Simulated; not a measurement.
**Run report: Ge, geometry relaxation (part 2 of 2)**

Continued. System: Ge (I4₁/amd, 2 atoms in the cell). Method: DFT, LDA, plane waves, PAW, Ueff = 20 eV on Ge p, no spin polarisation; cutoff 420 eV, 16×16×16 k-mesh, Gaussian smearing of 0.1 eV. The structure derives from a Materials Project entry. Some settings of this run were made unusual or wrong on purpose.

Geometry of the input (Å; fractional positions):
```
-2.5745  2.5745  1.3974
2.5745  -2.5745  1.3974
2.5745  2.5745  -1.3974
Ge 0.2500  0.7500  0.5000
Ge 0.5000  0.5000  0.0000
```

### Log, continued
```
SCF iter   1: F=—  HF=-8402.510403 eV  |F-HF|=—  |Δ(HF+E_count)|=         —  Δρ=3.26e-3  dr2=9.99e-5  ethr=4.52e-7  ⟨swp⟩=2.9  Hψ=40798  notcnv=0
preconditioner: auto → Kerker (q_TF=auto, 2.542 Å⁻¹)  [metal: Δε(μ)=0.005 eV  Ē_g=24.401 eV  σ=0.100 eV  W_gap=0.03  n_scr=16 (ndim 8)  ℏωp=30.0 eV  f_vac=0.000  D(μ)=1.15/eV (n_scr^D=4)]
SCF iter   2: F=—  HF=-8402.512520 eV  |F-HF|=—  |Δ(HF+E_count)|=   2.12e-3  Δρ=1.66e-3  dr2=2.57e-5  ethr=3.57e-7  ⟨swp⟩=1.0  Hψ=6282  notcnv=0
SCF iter   3: F=—  HF=-8402.513254 eV  |F-HF|=—  |Δ(HF+E_count)|=   7.34e-4  Δρ=1.15e-5  dr2=2.21e-8  ethr=9.19e-8  ⟨swp⟩=1.0  Hψ=6282  notcnv=0
SCF iter   4: F=—  HF=-8402.513254 eV  |F-HF|=—  |Δ(HF+E_count)|=   4.35e-8  Δρ=3.38e-6  dr2=4.33e-9  ethr=7.89e-11  ⟨swp⟩=2.0  Hψ=11183  notcnv=0
SCF iter   5: F=—  HF=-8402.513254 eV  |F-HF|=—  |Δ(HF+E_count)|=   3.01e-8  Δρ=4.19e-6  dr2=1.06e-8  ethr=1.55e-11  ⟨swp⟩=2.0  Hψ=7474  notcnv=0  recentre
SCF iter   6: F=—  HF=-8402.513254 eV  |F-HF|=—  |Δ(HF+E_count)|=   4.57e-8  Δρ=1.72e-6  dr2=1.51e-9  ethr=1.55e-11  ⟨swp⟩=2.1  Hψ=7760  notcnv=0
SCF iter   7: F=—  HF=-8402.513254 eV  |F-HF|=—  |Δ(HF+E_count)|=   9.45e-9  Δρ=1.81e-7  dr2=1.73e-11  ethr=1.00e-12  ⟨swp⟩=4.6  Hψ=30450  notcnv=0
SCF iter   8: F=-8402.513254 eV  HF=-8402.513254 eV  |F-HF|=1.82e-12  |Δ(HF+E_count)|=  1.51e-10  Δρ=1.93e-8  dr2=1.48e-13  ethr=1.00e-12  ⟨swp⟩=5.5  Hψ=24142  notcnv=0
The SCF converged. Along the directions that its mixing steps explored, a Ritz value of the dielectric operator 1 − χ₀K read negative at each of the last 4 readings (its real part and the size of its imaginary part sum to between -0.69 and -0.29).
SCF 5 converged in 8 iterations: F = -8402.513254 eV  dr2 = 1.48e-13
relax step   5: F+E_penalty+E_count = -8402.51325396 eV  Δ(F+E_penalty+E_count) = -1.806e-3 eV  max|allowed force component| = 1.041e-17 eV/Å  Δτ_max = 0.0000 Å  P = +0.094 GPa  Ω = 42.771 Å³  stress off target by 1.05e-1 GPa  SCF on the basis re-selected at this cell (its energy is not comparable with the rows above)  (8 SCF iters)
basis re-selected at this cell: Δ(F+E_penalty+E_count) = -1.806e-3 eV, ΔP = +0.091 GPa vs the last step (what re-selecting the basis moved, of the pressure what is left beyond the Pulay correction that the steps carried, after the strain that the cell walked since its last selection, with what the two solves' SCF thresholds leave and, on support functions, any second-order correction that the steps lacked; it is no measure of the basis error at this ecutwfc). The dense FFT grid was sized anew with the basis: this SCF ran on 30×30×30 points, the steps before it on 27×27×27, so part of this shift can come from that change (see relax.cell in the input reference). This SCF's stress stands 1.05e-1 GPa from its target on what of the cell is left free (relax.cell.stress_tol is 5.00e-2 GPa) and its largest allowed force component is 1.04e-17 eV/Å (relax.f_tol is 5.00e-3 eV/Å): not within both, so this SCF does not close the relaxation
Crystal: 2 atoms, lattice volume = 42.844 Å³
iter 1 solved again at ethr=4.06e-9 eV; its pass at ethr=3.10e-3 eV (dr2=1.14e-6 eV) is discarded
SCF iter   1: F=—  HF=-8402.513265 eV  |F-HF|=—  |Δ(HF+E_count)|=         —  Δρ=4.45e-5  dr2=7.95e-7  ethr=4.06e-9  ⟨swp⟩=2.0  Hψ=33538  notcnv=0
preconditioner: auto → Kerker (q_TF=auto, 2.542 Å⁻¹)  [metal: Δε(μ)=0.008 eV  Ē_g=24.395 eV  σ=0.100 eV  W_gap=0.05  n_scr=16 (ndim 8)  ℏωp=30.0 eV  f_vac=0.000  D(μ)=1.16/eV (n_scr^D=4)]
SCF iter   2: F=—  HF=-8402.513268 eV  |F-HF|=—  |Δ(HF+E_count)|=   2.20e-6  Δρ=3.81e-5  dr2=6.51e-7  ethr=2.84e-9  ⟨swp⟩=1.5  Hψ=6702  notcnv=0
SCF iter   3: F=—  HF=-8402.513272 eV  |F-HF|=—  |Δ(HF+E_count)|=   4.00e-6  Δρ=4.43e-5  dr2=1.10e-6  ethr=2.32e-9  ⟨swp⟩=2.0  Hψ=7647  notcnv=0
SCF iter   4: F=—  HF=-8402.513268 eV  |F-HF|=—  |Δ(HF+E_count)|=   3.76e-6  Δρ=2.48e-5  dr2=3.28e-7  ethr=2.32e-9  ⟨swp⟩=2.1  Hψ=7651  notcnv=0
SCF iter   5: F=—  HF=-8402.513267 eV  |F-HF|=—  |Δ(HF+E_count)|=   1.40e-6  Δρ=1.09e-5  dr2=5.07e-8  ethr=1.17e-9  ⟨swp⟩=2.1  Hψ=11222  notcnv=0
SCF iter   6: F=—  HF=-8402.513266 eV  |F-HF|=—  |Δ(HF+E_count)|=   1.91e-7  Δρ=1.68e-6  dr2=1.55e-9  ethr=1.81e-10  ⟨swp⟩=2.1  Hψ=11234  notcnv=0
SCF iter   7: F=—  HF=-8402.513266 eV  |F-HF|=—  |Δ(HF+E_count)|=   4.24e-9  Δρ=3.90e-7  dr2=6.72e-11  ethr=5.52e-12  ⟨swp⟩=2.5  Hψ=9562  notcnv=0
SCF iter   8: F=-8402.513266 eV  HF=-8402.513266 eV  |F-HF|=9.09e-12  |Δ(HF+E_count)|=  5.00e-10  Δρ=7.32e-8  dr2=2.04e-12  ethr=1.00e-12  ⟨swp⟩=5.9  Hψ=25211  notcnv=0
The SCF converged. Along the directions that its mixing steps explored, a Ritz value of the dielectric operator 1 − χ₀K read negative at each of the last 4 readings (its real part and the size of its imaginary part sum to between -0.63 and -0.62).
SCF 6 converged in 8 iterations: F = -8402.513266 eV  dr2 = 2.04e-12
relax step   6: F+E_penalty+E_count = -8402.51326631 eV  Δ(F+E_penalty+E_count) = -1.235e-5 eV  max|allowed force component| = 8.674e-19 eV/Å  Δτ_max = 0.0000 Å  P = +0.014 GPa  Ω = 42.844 Å³  energy of the carried Pulay correction = -1.286e-5 eV  (8 SCF iters, accepted)
iter 1 solved again at ethr=9.07e-8 eV; its pass at ethr=3.10e-3 eV (dr2=2.54e-5 eV) is discarded
SCF iter   1: F=—  HF=-8402.513251 eV  |F-HF|=—  |Δ(HF+E_count)|=         —  Δρ=2.80e-4  dr2=6.90e-7  ethr=9.07e-8  ⟨swp⟩=3.0  Hψ=41609  notcnv=0
preconditioner: auto → Kerker (q_TF=auto, 2.542 Å⁻¹)  [metal: Δε(μ)=0.006 eV  Ē_g=24.396 eV  σ=0.100 eV  W_gap=0.04  n_scr=16 (ndim 8)  ℏωp=30.0 eV  f_vac=0.000  D(μ)=1.16/eV (n_scr^D=4)]
SCF iter   2: F=—  HF=-8402.513271 eV  |F-HF|=—  |Δ(HF+E_count)|=   1.99e-5  Δρ=1.42e-4  dr2=1.78e-7  ethr=2.46e-9  ⟨swp⟩=1.0  Hψ=6282  notcnv=0
SCF iter   3: F=—  HF=-8402.513278 eV  |F-HF|=—  |Δ(HF+E_count)|=   7.13e-6  Δρ=1.60e-6  dr2=3.94e-10  ethr=6.35e-10  ⟨swp⟩=1.0  Hψ=6282  notcnv=0
SCF iter   4: F=—  HF=-8402.513278 eV  |F-HF|=—  |Δ(HF+E_count)|=  9.86e-10  Δρ=2.70e-7  dr2=3.86e-11  ethr=1.00e-12  ⟨swp⟩=5.8  Hψ=28362  notcnv=0
SCF iter   5: F=—  HF=-8402.513278 eV  |F-HF|=—  |Δ(HF+E_count)|=  2.29e-10  Δρ=3.85e-7  dr2=8.95e-11  ethr=1.00e-12  ⟨swp⟩=5.2  Hψ=23883  notcnv=0
SCF iter   6: F=—  HF=-8402.513278 eV  |F-HF|=—  |Δ(HF+E_count)|=  3.97e-10  Δρ=1.20e-7  dr2=8.34e-12  ethr=1.00e-12  ⟨swp⟩=4.1  Hψ=26225  notcnv=0
SCF iter   7: F=-8402.513278 eV  HF=-8402.513278 eV  |F-HF|=3.64e-12  |Δ(HF+E_count)|=  3.64e-11  Δρ=1.75e-8  dr2=1.74e-13  ethr=1.00e-12  ⟨swp⟩=5.1  Hψ=23828  notcnv=0
SCF 7 converged in 7 iterations: F = -8402.513278 eV  dr2 = 1.74e-13
relax step   7: F+E_penalty+E_count = -8402.51327843 eV  Δ(F+E_penalty+E_count) = -1.213e-5 eV  max|allowed force component| = 3.469e-18 eV/Å  Δτ_max = 0.0000 Å  P = +0.014 GPa  Ω = 42.844 Å³  stress off target by 1.42e-2 GPa  SCF on the basis re-selected at this cell (its energy is not comparable with the rows above)  (7 SCF iters)
```

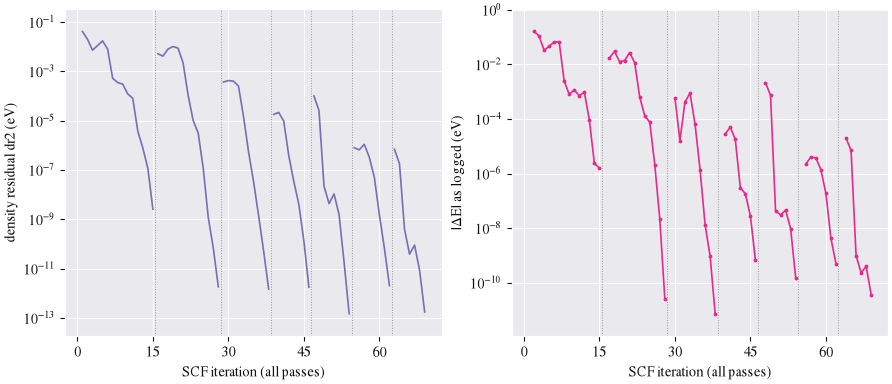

Figure 1. Convergence of the self-consistent field: density residual dr2 and size of the energy change against the SCF iteration. The dotted lines part the SCF passes of the relaxation: geometry steps, rejected trials and re-solves on a re-selected basis. The 7 passes take 7 to 15 iterations each, 69 in all.

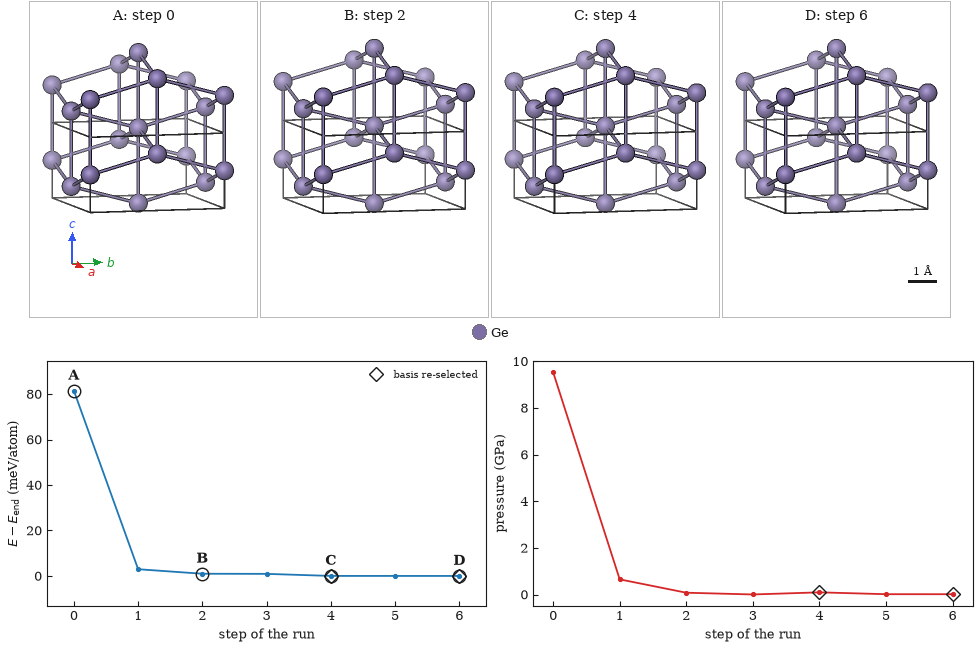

Figure 2. Frames of the relaxation (ball-and-stick view of the cell 2 times as large as that of the calculation, set on its symmetry axes, repeated 1 × 1 × 2, seen slightly off an axis) above the curves, on which the letters mark them (the first geometry is step 0 here and step 1 in the log).

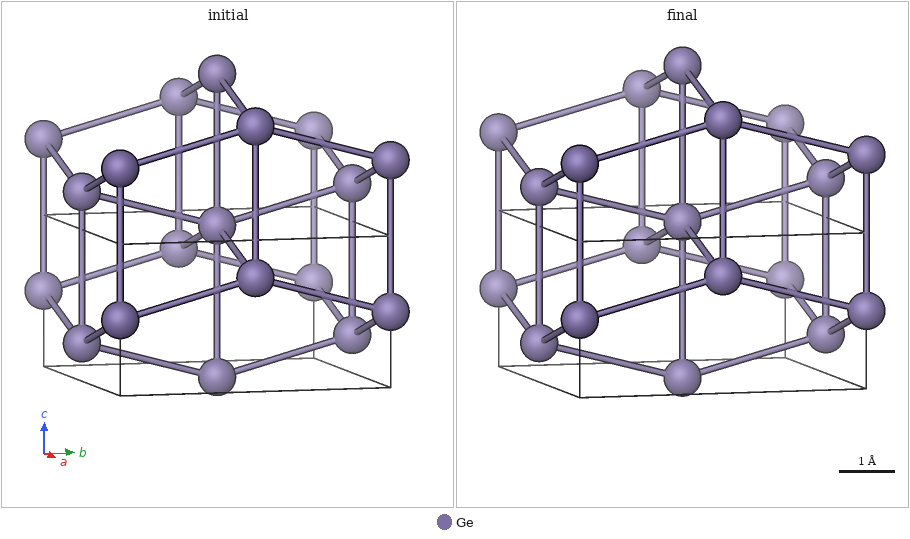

Figure 3. Before (left) and after (right) the relaxation, at one scale (ball-and-stick view of the cell 2 times as large as that of the calculation, set on its symmetry axes, repeated 1 × 1 × 2, seen slightly off an axis). After 4 geometry steps the energy has fallen by 81.4 meV per atom. All forces vanish by symmetry, so only the cell relaxes. Pressure: 9.53 GPa at the start and 0.01 GPa at the end. No atom moves by more than 0.005 Å relative to the cell. The volume changes by +15.6 %, with a = b 5.149 → 5.458 Å (+6.0 %), c 2.795 → 2.876 Å (+2.9 %). Among the contacts that change: Ge1–Ge2 2.668 → 2.822 Å, Ge1–Ge1 2.795 → 2.876 Å. The space group stays I4_1/amd (No. 141). The energy change given includes the shifts at the re-selections in mid-walk, which come without any move. A last SCF at the same geometry on a re-selected plane-wave basis shifts the energy by next to nothing (0.0 meV per atom). (Atoms are counted from 1 in the order of the input.)

```
basis re-selected at this cell: Δ(F+E_penalty+E_count) = -1.213e-5 eV, ΔP = -0.001 GPa vs the last step (what re-selecting the basis moved, of the pressure what is left beyond the Pulay correction that the steps carried, after the strain that the cell walked since its last selection, with what the two solves' SCF thresholds leave and, on support functions, any second-order correction that the steps lacked; it is no measure of the basis error at this ecutwfc). This SCF's stress stands 1.42e-2 GPa from its target on what of the cell is left free (relax.cell.stress_tol is 5.00e-2 GPa) and its largest allowed force component is 3.47e-18 eV/Å (relax.f_tol is 5.00e-3 eV/Å): within both
SCF converged after 7 iterations
Free energy (F): -8402.513278 eV
Harris-Foulkes:  -8402.513278 eV  (|F-HF|=3.64e-12)
Internal energy: -8402.507489 eV  (E = F + TS)
E sigma→0 (E₀):  -8402.510384 eV
Entropy (-TS):   -0.005790 eV (-2.895 meV/atom)
Fermi energy:    11.029680 eV
--- Per-component energies (eV) ---
  E_band       = -270.193875
  E_kinetic    = 220.960862
  E_local      = -4533.072086  (includes V_loc(G=0)·N_el)
  E_nonlocal   = 833.777528
  E_hartree    = 1970.558371
  E_xc         = -150.384353
  E_vxc        = -129.835213  (∫ρ·V_xc dr)
  E_hubbard    = 27.938192  (on-site DFT+U / exact-exchange correction)
  E_vhub       = 11.581157  (the Hubbard potential's part of the band-sum identity)
  E_paw        = -3872.117530  (= ΣΔE_a)
  E_vpaw       = -614.723282  (= ΣTr[D̂ρ^β])
  E_aug_tail   = 0.000434  (compensation charges beyond the density's cutoff)
  E_ewald      = -2903.985560
  E_core_change = 3.816652  (= ΣΔE_core)
  E_smearing   = -0.005790  (= −TS)
  E_closure    = -0.000000  (closes the sum)
  Σ components = -8402.513278   (vs F -8402.513278, Δ=0.00e0)
--- Forces (eV/Å), atoms counted from 1 ---
  atom   1  Ge     0.00000000    -0.00000000     0.00000000
  atom   2  Ge     0.00000000    -0.00000000     0.00000000
  max |Σ_I F_I| component: 3.47e-17 eV/Å
--- Stress (GPa, compression-positive) ---
        0.014187       0.000000      -0.000000
        0.000000       0.014187      -0.000000
       -0.000000      -0.000000       0.013216
  P = ⅓ Tr σ = 0.0139 GPa (0.139 kbar)
--- Band table (eV; the first three rows and the last of 349) ---
  k-point 0: bands = ["-15.7368", "-15.6939", "-15.6832", "-15.6700", "-15.5943", "-15.5943", "-15.5908", "-15.5908", "-15.5788", "-15.5354", "-3.3507", "3.9060", "9.4707", "9.4707", "12.2852", "17.8297", "17.8297", "18.3070"]
  k-point 1: bands = ["-15.7352", "-15.6940", "-15.6820", "-15.6707", "-15.5951", "-15.5938", "-15.5906", "-15.5904", "-15.5794", "-15.5364", "-3.2333", "3.7830", "9.5083", "9.5113", "12.4792", "17.2351", "17.5038", "18.7039"]
  k-point 2: bands = ["-15.7304", "-15.6943", "-15.6783", "-15.6727", "-15.5975", "-15.5922", "-15.5905", "-15.5893", "-15.5811", "-15.5395", "-2.9335", "3.4411", "9.6215", "9.6332", "13.0336", "16.4270", "16.7266", "18.7232"]
  k-point 348: bands = ["-15.7006", "-15.7006", "-15.6242", "-15.6242", "-15.6226", "-15.6226", "-15.5934", "-15.5934", "-15.5893", "-15.5893", "0.1818", "0.1818", "6.4878", "6.4878", "16.9788", "16.9788", "20.4622", "20.4622"]
Occupation matrices written to [file]
--- Relaxed structure (5 steps of the walk, 5 accepted, 2 SCFs on fresh bases) ---
  F+E_penalty+E_count = -8402.51327843 eV   max|allowed force component| = 3.469e-18 eV/Å   (the final SCF, on the basis selected at the relaxed cell)
  cell:  # Å, volume = 42.8436 Å³
    - [-2.729065827798079, 2.729065827798079, 1.4381309897224281]
    - [2.729065827798079, -2.729065827798079, 1.4381309897224281]
    - [2.729065827798079, 2.729065827798079, -1.4381309897224281]
  atoms:
    - { symbol: Ge, position: [0.25, 0.75, 0.5] }
    - { symbol: Ge, position: [0.5, 0.5, -1.713986302694631e-35] }
```

### Trajectory as extended XYZ (Å, eV, eV/Å), 7 frames, from step=1 to step=7
```
2
Lattice="-2.5745 2.5745 1.3974 2.5745 -2.5745 1.3974 2.5745 2.5745 -1.3974" Properties=species:S:1:pos:R:3:forces:R:3 step=1 energy=-8402.35040 pressure_GPa=9.53
Ge    2.5745    0.0000    0.6987    0.0000   0.0000   0.0000
Ge    0.0000    0.0000    1.3974    0.0000   0.0000   0.0000
2
Lattice="-2.7009 2.7009 1.4485 2.7009 -2.7009 1.4485 2.7009 2.7009 -1.4485" Properties=species:S:1:pos:R:3:forces:R:3 step=2 energy=-8402.50736 pressure_GPa=0.65
Ge    2.7009    0.0000    0.7243    0.0000   0.0000   0.0000
Ge    0.0000    0.0000    1.4485    0.0000   0.0000   0.0000
2
Lattice="-2.7230 2.7230 1.4400 2.7230 -2.7230 1.4400 2.7230 2.7230 -1.4400" Properties=species:S:1:pos:R:3:forces:R:3 step=3 energy=-8402.51134 pressure_GPa=0.08
Ge    2.7230    0.0000    0.7200    0.0000   0.0000   0.0000
Ge    0.0000    0.0000    1.4400    0.0000   0.0000   0.0000
2
Lattice="-2.7273 2.7273 1.4376 2.7273 -2.7273 1.4376 2.7273 2.7273 -1.4376" Properties=species:S:1:pos:R:3:forces:R:3 step=4 energy=-8402.51145 pressure_GPa=0.00
Ge    2.7273    0.0000    0.7188    0.0000   0.0000   0.0000
Ge    0.0000    0.0000    1.4376    0.0000   0.0000   0.0000
2
Lattice="-2.7273 2.7273 1.4376 2.7273 -2.7273 1.4376 2.7273 2.7273 -1.4376" Properties=species:S:1:pos:R:3:forces:R:3 step=5 energy=-8402.51325 pressure_GPa=0.09
Ge    2.7273    0.0000    0.7188    0.0000   0.0000   0.0000
Ge    0.0000    0.0000    1.4376    0.0000   0.0000   0.0000
2
Lattice="-2.7291 2.7291 1.4381 2.7291 -2.7291 1.4381 2.7291 2.7291 -1.4381" Properties=species:S:1:pos:R:3:forces:R:3 step=6 energy=-8402.51327 pressure_GPa=0.01
Ge    2.7291    0.0000    0.7191    0.0000   0.0000   0.0000
Ge    0.0000    0.0000    1.4381    0.0000   0.0000   0.0000
2
Lattice="-2.7291 2.7291 1.4381 2.7291 -2.7291 1.4381 2.7291 2.7291 -1.4381" Properties=species:S:1:pos:R:3:forces:R:3 step=7 energy=-8402.51328 pressure_GPa=0.01
Ge    2.7291    0.0000    0.7191    0.0000   0.0000   0.0000
Ge    0.0000    0.0000    1.4381    0.0000   0.0000   0.0000
```

### What the run reported

- outcome: converged
- space group (tolerance 0.01 Å): I4₁/amd (141)
- electrons treated: 28
- free energy: −8402.5133 eV
- Fermi energy: 11.030 eV
- gap on the k-point mesh: none (metallic)
- pressure: 0.01 GPa
- final volume: 42.84 Å³
- largest force (length of the vector) at the end: under 0.001 eV/Å
- final cell: a = 4.119 Å, b = 4.119 Å, c = 4.119 Å, α = 97.00°, β = 97.00°, γ = 139.13°
- wall time: 88 s (CPU time 2.9 min)
- peak memory: 0.61 GiB

### Diagnosis

A setting was made wrong on purpose: an enormous or negative U (`hamiltonian.hubbard`). Such a U lies far outside the physical range. The program still converged; that alone doesn't make its numbers results for the intended system. The electronic state found may not be the lowest one. Notes on the run: a screening estimate came out negative during mixing.
